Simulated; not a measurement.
**Run report: Zn2SeS, band-structure calculation (part 2 of 2)**

Continued. System: Zn2SeS (4 atoms in the cell). Method: DFT, HSE06, plane waves, PAW, no spin polarisation; cutoff 420 eV, 4×4×4 k-mesh, fixed occupations. The structure derives from a Materials Project entry. The geometry comes from this level: r2SCAN (a point of a series of strains). It belongs to a series of runs on one base structure; here: hydrostatic strain +1.8%.

Geometry of the input (Å; fractional positions):
```
3.9791  0.0000  0.0000
0.0000  3.9791  0.0000
0.0000  0.0000  5.6215
Zn 0.5000  0.0000  0.7624
Zn 0.0000  0.5000  0.2376
Se 0.0000  0.0000  0.5000
S  0.5000  0.5000  0.0000
```

## Output, continued
```
--- Stress (GPa, compression-positive) ---
       -1.971197       0.000000       0.000000
        0.000000      -1.971197       0.000000
       -0.000000       0.000000      -2.205849
  P = ⅓ Tr σ = -2.0494 GPa (-20.494 kbar)
--- Band table (eV; the first three rows and the last of 18) ---
  k-point 0: bands = ["-44.9935", "-44.9935", "-44.9931", "-44.9803", "-44.9757", "-8.9787", "-7.8549", "-2.9228", "-2.9228", "-2.9200", "-2.7935", "-2.6951", "-2.6951", "-2.5895", "-2.5873", "-2.5394", "-2.3485", "0.2094", "2.8149", "2.8149", "5.0219", "5.0900", "5.0900", "7.6341", "9.2747", "9.8771", "12.3583", "12.3583"]
  k-point 1: bands = ["-44.9935", "-44.9935", "-44.9931", "-44.9803", "-44.9757", "-8.8365", "-8.0372", "-2.9085", "-2.8959", "-2.8959", "-2.7975", "-2.7323", "-2.7323", "-2.6014", "-2.5813", "-2.5455", "-2.4942", "0.8264", "3.0481", "3.0481", "3.8716", "4.7169", "4.7169", "8.8635", "9.6164", "10.1295", "11.6249", "12.9938"]
  k-point 2: bands = ["-44.9935", "-44.9935", "-44.9931", "-44.9803", "-44.9757", "-8.5331", "-8.3803", "-2.8719", "-2.8423", "-2.8423", "-2.8368", "-2.7962", "-2.7962", "-2.6248", "-2.5850", "-2.5717", "-2.5552", "2.2010", "2.2170", "3.4433", "3.4433", "4.1938", "4.1938", "10.1503", "10.1601", "10.4817", "10.6474", "14.4884"]
  k-point 17: bands = ["-44.9935", "-44.9935", "-44.9930", "-44.9800", "-44.9756", "-7.9628", "-7.7465", "-2.7825", "-2.7825", "-2.7703", "-2.7201", "-2.6214", "-2.6214", "-2.5939", "-2.5939", "-2.2510", "-2.2398", "0.3929", "0.3929", "2.2685", "2.2685", "2.3058", "2.5733", "11.5730", "11.6856", "11.9620", "11.9620", "13.6000"]
```

## File bands.tsv
```
# k_distance	band_0	band_1	band_2	band_3	band_4	band_5	band_6	band_7	band_8	band_9	band_10	band_11	band_12	band_13	band_14	band_15	band_16	band_17	band_18	band_19	band_20	band_21	band_22	band_23	band_24	band_25	band_26	band_27
# fermi_ev = 5.090019
# lock_threshold_ev = 1e-6
# [0, 0, 0] at k_distance = 0.000000
# [0, 0.5, 0] at k_distance = 0.789533
# [0.5, 0.5, 0] at k_distance = 1.579066
# [0, 0, 0.5] at k_distance = 2.827682
# [0, 0.5, 0.5] at k_distance = 3.617215
# [0.5, 0.5, 0.5] at k_distance = 4.406748
# levels_relative_to = fermi_ev
# free_energy_ev = -13014.497673
# largest_residual_norms_ev = 4.293e-4 2.001e-4 9.822e-5 2.011e-4 1.393e-4 3.622e-4 3.720e-4 1.851e-3 2.846e-3 1.833e-3 1.246e-3 2.211e-3 2.113e-3 2.796e-3 2.813e-3 2.762e-3 2.766e-3 5.531e-4 1.089e-3 1.561e-3 1.562e-3 9.661e-4 1.299e-3 9.074e-4 6.914e-4 9.147e-4 1.058e-3 1.171e-3
0.000000	-50.083477	-50.083477	-50.083070	-50.070296	-50.065680	-14.068690	-12.944912	-8.012865	-8.012865	-8.010044	-7.883490	-7.785116	-7.785116	-7.679488	-7.677356	-7.629403	-7.438549	-4.880569	-2.275147	-2.275147	-0.068115	0.000000	0.000000	2.544090	4.184696	4.787121	7.268273	7.268273
0.789533	-50.083489	-50.083482	-50.083031	-50.070153	-50.065666	-13.336754	-13.157415	-7.927744	-7.913480	-7.903964	-7.881950	-7.730256	-7.712114	-7.691474	-7.679734	-7.606392	-7.559822	-4.346651	-4.105726	-2.598938	-2.472066	-1.334837	-0.547596	5.331473	5.734511	7.166013	7.656752	8.105125
1.579066	-50.083489	-50.083489	-50.082988	-50.070017	-50.065652	-13.056705	-12.841267	-7.887509	-7.887509	-7.801282	-7.783593	-7.783593	-7.767158	-7.632796	-7.632796	-7.473435	-7.423682	-4.902893	-4.902893	-2.433206	-2.187409	-2.187409	-1.972960	3.926552	4.354620	4.805550	4.805550	11.565015
2.827682	-50.083480	-50.083480	-50.083072	-50.070299	-50.065686	-13.623151	-13.470347	-7.961955	-7.932332	-7.932332	-7.926854	-7.886182	-7.886182	-7.714840	-7.674979	-7.661743	-7.645199	-2.889018	-2.873050	-1.646670	-1.646670	-0.896263	-0.896263	5.060250	5.070107	5.391667	5.557336	9.398360
3.617215	-50.083485	-50.083475	-50.083031	-50.070153	-50.065666	-13.319155	-13.134662	-7.948901	-7.932798	-7.921073	-7.912310	-7.666432	-7.661061	-7.660905	-7.658231	-7.511522	-7.466584	-5.418865	-5.176188	-1.305711	-0.961275	-0.838898	-0.497899	3.788576	4.059473	7.646265	7.650521	7.885511
4.406748	-50.083493	-50.083493	-50.082988	-50.070020	-50.065659	-13.052853	-12.836513	-7.872522	-7.872522	-7.860269	-7.810102	-7.711464	-7.711464	-7.683897	-7.683897	-7.341041	-7.329796	-4.697143	-4.697143	-2.821536	-2.821536	-2.784198	-2.516736	6.483027	6.595553	6.871996	6.871996	8.510017
```

## File v_z.tsv
```
# z_ang	v_es[eV]	v_tot[eV]
# format = dft-planar-average/11
# xc	hse06
# density_cutoff_ev	1680
# datasets	Zn=:simpson_from_first_knot:soft:fock:shift=0	Se=:simpson_from_first_knot:soft:fock:shift=0	S=:simpson_from_first_knot:soft:fock:shift=0
# lattice	3.979051728	0.000000000	0.000000000
# lattice	0.000000000	3.979051728	0.000000000
# lattice	0.000000000	0.000000000	5.621503308
# sites	4
# site	30	1.989525864	0.000000000	4.286102298
# site	30	0.000000000	1.989525864	1.335401010
# site	34	0.000000000	0.000000000	2.810751654
# site	16	1.989525864	1.989525864	0.000000000
0.000000	3.244396e0	-4.658280e0
0.140538	3.278791e0	-4.561188e0
0.281075	3.453262e0	-4.240354e0
0.421613	3.738784e0	-3.802009e0
0.562150	4.016559e0	-3.439882e0
0.702688	4.210628e0	-3.278082e0
0.843225	4.152118e0	-3.453093e0
0.983763	3.807727e0	-3.926411e0
1.124301	3.417736e0	-4.414190e0
1.264838	3.193225e0	-4.679342e0
1.405376	3.217242e0	-4.630772e0
1.545913	3.498618e0	-4.263275e0
1.686451	3.973421e0	-3.651845e0
1.826989	4.436089e0	-3.031352e0
1.967526	4.657932e0	-2.681251e0
2.108064	4.782986e0	-2.538869e0
2.248601	4.961205e0	-2.469102e0
2.389139	5.063557e0	-2.538081e0
2.529676	5.116982e0	-2.671645e0
2.670214	5.180090e0	-2.750892e0
2.810752	5.200657e0	-2.779484e0
2.951289	5.180090e0	-2.750892e0
3.091827	5.116982e0	-2.671645e0
3.232364	5.063557e0	-2.538081e0
3.372902	4.961205e0	-2.469102e0
3.513440	4.782986e0	-2.538869e0
3.653977	4.657932e0	-2.681251e0
3.794515	4.436089e0	-3.031352e0
3.935052	3.973421e0	-3.651845e0
4.075590	3.498618e0	-4.263275e0
4.216127	3.217242e0	-4.630772e0
4.356665	3.193225e0	-4.679342e0
4.497203	3.417736e0	-4.414190e0
4.637740	3.807727e0	-3.926411e0
4.778278	4.152118e0	-3.453093e0
4.918815	4.210628e0	-3.278082e0
5.059353	4.016559e0	-3.439882e0
5.199891	3.738784e0	-3.802009e0
5.340428	3.453262e0	-4.240354e0
5.480966	3.278791e0	-4.561188e0
```

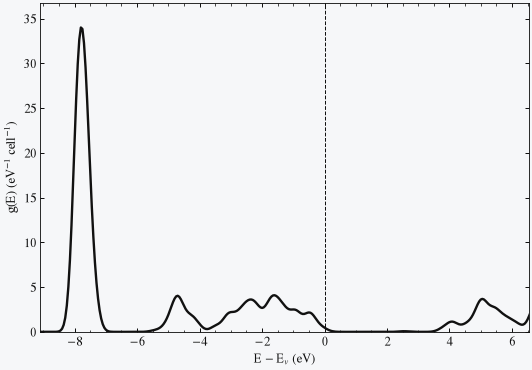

Figure 1. Density of states (the curve is built from the levels of the k mesh with Gaussians 0.4 eV wide, which also blur the band edges), with energies from the valence-band top. There is a gap of 2.54 eV on the k-point mesh. Small ripples come from the finite k-point mesh.

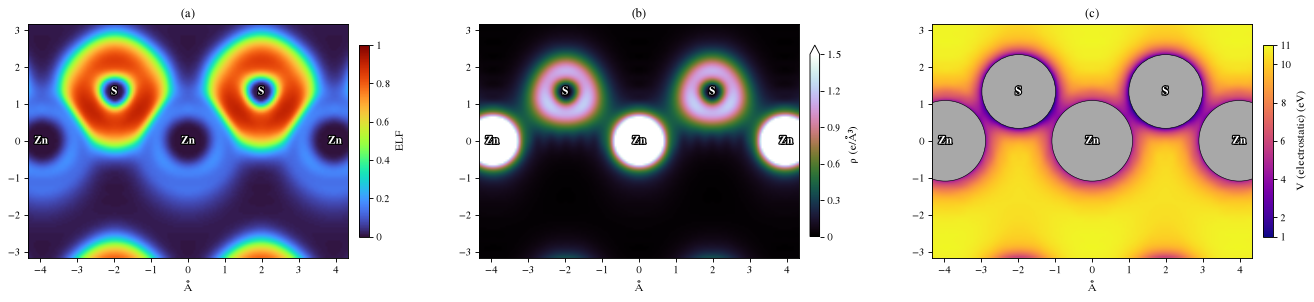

Figure 2. (a) ELF; (b) valence pseudo-density; (c) electrostatic potential energy of an electron on the (100) plane of the conventional cell. Grey discs, where drawn, cover atomic cores. The section cuts through Zn and S sites. Zn–S (2.40 Å): ρ is about 0.47 e/Å³ halfway; the ELF is about 0.55 at the midpoint. Away from the nuclei the density in this plane falls to 0.008 e/Å³ at its lowest. Outside the cores the potential energy rises away from the atoms and is highest about 2.4 Å from the nearest atoms; outside the discs it spans about 10 eV, and its zero is arbitrary. The fields are those of the smooth PAW valence density.

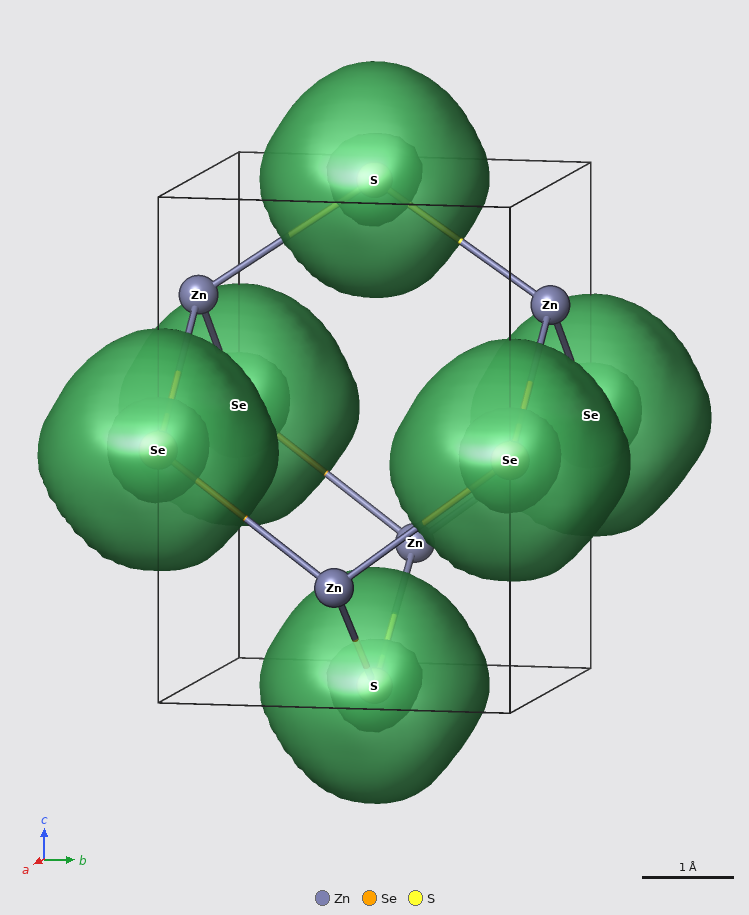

Figure 3. Isosurface of the ELF at 0.65 (green), seen slightly off an axis. Only the valence region is drawn (cores and ρ < 0.01 e/Å³ removed). Sticks mark near contacts. The outline is the cell set on symmetry axes. Values along some short contacts: Zn–S (2.40 Å): the ELF is about 0.55 at the midpoint. Zn–Se (2.48 Å): the ELF is about 0.60 at the midpoint.

The HSE06 single point behind this (4 atoms in its input) needed 51 s on 4 threads of Arm Neoverse V2, with a peak memory of 1.8 GiB. The command was `dft run input.yaml --threads 4 --pin off --max-ram 4608MiB --backend cpu --events-out ev --progress --plain --runs-dir out`. The host was shared with other jobs. The program was a development build.
